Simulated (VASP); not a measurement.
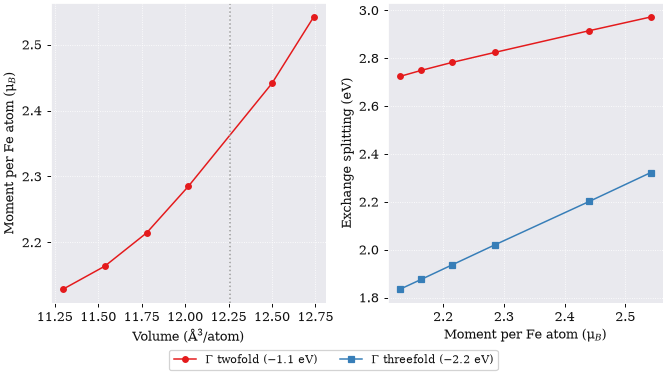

Left: net moment of the cell per Fe atom against volume. Right: exchange splitting (minority less majority energy of one level, in eV) against that moment. Levels are named by k point, degeneracy and the majority energy from the Fermi level at the middle volume. One run is left out (dotted line).

System: bcc Fe, space group Im-3m, 1 atom in the primitive cell. The ferromagnetic cell is scaled at fixed shape and fractional positions; at the middle volume, cubic a = 2.886 Å. Level of theory: PBE, VASP PAW PBE potentials, release 64 (Fe), collinear spin, ferromagnetic start, no spin-orbit coupling, 13×13×13 k mesh, 520 eV cutoff, Fermi-Dirac smearing of 0.05 eV; code VASP 6.6.1.

```csv
volume (Å³/atom),moment (μB per Fe),Γ twofold (−1.1 eV),Γ threefold (−2.2 eV)
11.30,2.13,2.72,1.83
11.54,2.16,2.75,1.88
11.78,2.21,2.78,1.94
12.02,2.28,2.82,2.02
12.50,2.44,2.92,2.20
12.74,2.54,2.97,2.32
```

Estimate the moment and the splittings at 12.26 Å³/atom.

Answer. A parabola through the other moments gives 2.36 μB, and straight lines of splitting against moment then give 2.86 and 2.10 eV. The run gives 2.36 μB and 2.87 and 2.10 eV.

The moment grows from 2.13 to 2.54 μB as the cell expands, and the splittings follow: 2.72 to 2.97 eV for Γ twofold (−1.1 eV) and 1.83 to 2.32 eV for Γ threefold (−2.2 eV). Splitting over moment is 1.17 to 1.28 and 0.86 to 0.91 eV per μB, so Δ = I·m with one constant I holds only roughly.

Wall-clock times: PBE single point, 11 s on one MPI rank of AMD EPYC 9R45 (Zen 5); PBE equation of state (6 runs), 35 to 61 s each on one MPI rank of AMD EPYC 7R43 (Zen 3). Launch command: `mpirun -np 1 vasp_std > vasp.out`. The times give a sense of scale, and aren't a controlled comparison. The hosts were shared with other jobs.
